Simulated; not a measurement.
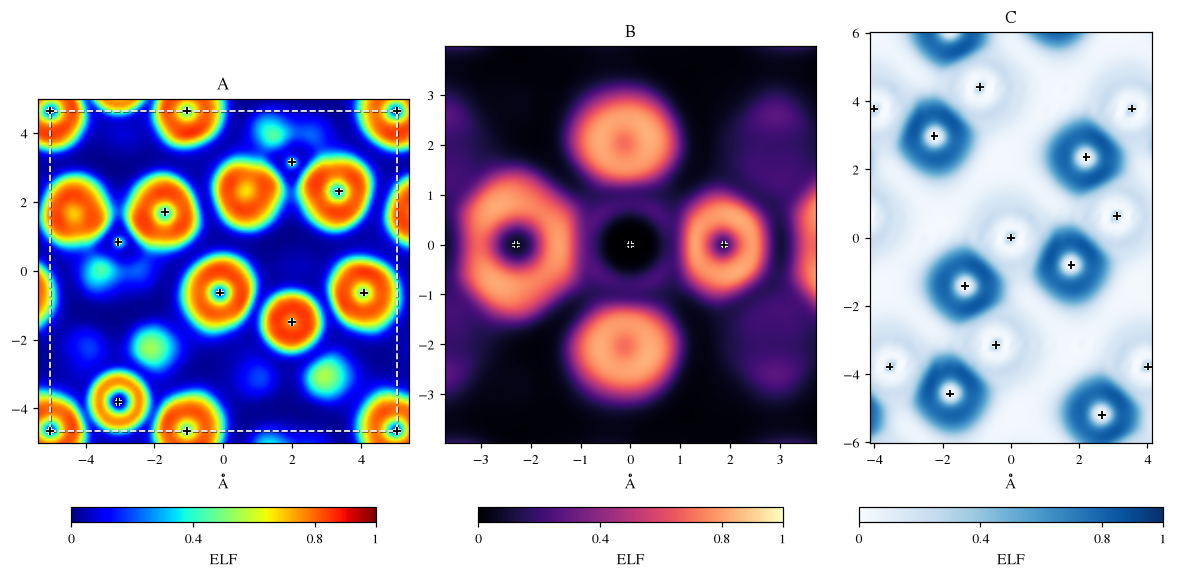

The electron localisation function of 3 systems, each on a plane through atoms (crosses mark nuclei in the plane).

Level of theory: DFT PBEsol, scalar-relativistic, plane waves, PAW.

System 1: GaN, the (101̄) plane of the calculation cell. Space group P6₃mc; a cell that goes back to a database of computed crystals (as listed there, or changed since), not necessarily the ambient phase.

```xyz
36
Lattice="-4.7742 2.7564 -5.1852 4.7742 2.7564 -5.1852 0.0000 -5.5128 -5.1852" Properties=species:S:1:pos:R:3 pbc="T T T"
Ga    0.0000   -1.8376   -2.5969
Ga   -1.5914    0.9188   -2.5969
Ga   -1.5914    0.9188   -7.7821
Ga    1.5914    0.9188   -7.7821
Ga    1.5914    0.9188   -2.5969
Ga   -3.1828   -1.8376   -7.7821
Ga    0.0000   -1.8376   -7.7821
Ga    0.0000    3.6752   -7.7821
Ga    3.1828   -1.8376   -7.7821
Ga    3.1828    1.8376   -5.1895
Ga    1.5914   -0.9188  -10.3747
Ga   -3.1828    1.8376   -5.1895
Ga    0.0000    1.8376   -5.1895
Ga    0.0000   -3.6751   -5.1895
Ga    0.0000    1.8376  -10.3747
Ga   -1.5914   -0.9188   -5.1895
Ga   -1.5914   -0.9188  -10.3747
Ga    1.5914   -0.9188   -5.1895
N     0.0000    3.6752  -11.0142
N     3.1828   -1.8376  -11.0142
N    -1.5914    0.9188   -5.8290
N     1.5914    0.9188   -5.8290
N    -3.1828   -1.8376  -11.0142
N     1.5914    0.9188  -11.0143
N     0.0000   -1.8376   -5.8290
N     0.0000   -1.8376  -11.0143
N    -1.5914    0.9188  -11.0143
N     3.1828    1.8376   -8.4217
N     1.5914   -0.9188  -13.6069
N    -3.1828    1.8376   -8.4217
N     0.0000    1.8376   -8.4216
N     0.0000   -3.6752   -8.4217
N     0.0000    1.8376  -13.6069
N    -1.5914   -0.9188   -8.4216
N    -1.5914   -0.9188  -13.6069
N     1.5914   -0.9188   -8.4216
```

System 2: Hf5TaSi6O24 (cell charge +1, with a compensating background) (cell with a defect), the (110) plane of the calculation cell. 

```
Ta Hf Si O
1.0
     0.00000    6.58202    0.00000
    -6.58202    0.00000    0.00000
     3.29101   -3.29101    8.94920
Ta Hf Si O
1 5 6 24
Direct
  0.66667 0.66667 0.33333
  0.33310 0.33310 0.66621
  0.00023 0.00023 0.00046
  0.58261 0.08261 0.16522
  0.25072 0.75072 0.50145
  0.91667 0.41667 0.83333
  0.08313 0.58313 0.16625
  0.75021 0.25021 0.50042
  0.41667 0.91667 0.83333
  0.50066 0.50066 0.00132
  0.16667 0.16667 0.33333
  0.83267 0.83267 0.66534
  0.25566 0.44051 0.88103
  0.92024 0.10647 0.21293
  0.58941 0.76821 0.53641
  0.02325 0.33770 0.04649
  0.68957 0.99972 0.37913
  0.35536 0.67182 0.71073
  0.02325 0.70879 0.04649
  0.68957 0.37941 0.37913
  0.35536 0.03891 0.71073
  0.29269 0.10647 0.21293
  0.94700 0.76821 0.53641
  0.62537 0.44051 0.88103
  0.56513 0.74392 0.13025
  0.22687 0.41309 0.45373
  0.89282 0.07767 0.78564
  0.33361 0.64377 0.28754
  0.99563 0.31009 0.62017
  0.66151 0.97797 0.95594
  0.95393 0.64377 0.28754
  0.62454 0.31009 0.62017
  0.29443 0.97797 0.95594
  0.22687 0.04065 0.45373
  0.89282 0.70796 0.78564
  0.56513 0.38633 0.13025
```

System 3: Sn8SeO15 (cell with a defect), the (101̄) plane of the calculation cell. 

```
CELL_PARAMETERS angstrom
4.76844 4.76844 0.00000
4.76844 -4.76844 0.00000
-4.76844 0.00000 -6.42479
ATOMIC_POSITIONS crystal
Sn 0.62500 0.17058 0.25000
Sn 0.37506 0.86302 0.75012
Sn 0.12500 0.62518 0.25000
Sn 0.87494 0.36290 0.74988
Sn 0.24672 0.25282 0.49344
Sn 0.00328 0.00938 0.00656
Sn 0.76550 0.73630 0.53100
Sn 0.48450 0.45530 0.96900
Se 0.62500 0.83070 0.25000
O 0.37436 0.56086 0.74872
O 0.12500 0.32038 0.25000
O 0.87564 0.06213 0.75128
O 0.62500 0.45007 0.25000
O 0.36092 0.15551 0.72184
O 0.12500 0.93043 0.25000
O 0.88908 0.68368 0.77816
O 0.55840 0.28210 0.50681
O 0.30158 0.02529 0.99319
O 0.05984 0.73115 0.50431
O 0.80553 0.47684 0.99569
O 0.94842 0.28210 0.50681
O 0.69160 0.02529 0.99319
O 0.44447 0.73115 0.50431
O 0.19016 0.47684 0.99569
```

> Which map belongs to which system?

Panel A is system 2, Hf5TaSi6O24: the plane holds Ta, Hf, Si and O. Si–O (1.63 Å): the ELF peaks at about 0.85 between the atoms, as expected for a polar covalent bond. Panel B is system 3, Sn8SeO15: the plane holds Sn, Se and O. Sn–O (1.88 Å): the ELF peaks at about 0.80 in the valence shell of O, 0.6 Å from its nucleus, and is about 0.30 at the midpoint (no localised pair shows between them). Panel C is system 1, GaN: the plane holds Ga and N. Ga–N (1.95 Å): the ELF peaks at about 0.85 in the valence shell of N, 0.7 Å from its nucleus, and is about 0.45 at the midpoint.

Wall time of the runs: PBEsol single point (36 atoms), 3.5 s; PBEsol relaxation (2 runs, 24 to 36 atoms), 13 to 34 s each. They ran on 8 threads of AMD EPYC 9B14 (Zen 4). Launch command: `dft run input.yaml --threads 8 --pin off --max-ram 16384MiB --backend cpu --events-out ev --progress --plain --runs-dir out`. This isn't a like-for-like benchmark. The hosts were shared, and the program was a development build.
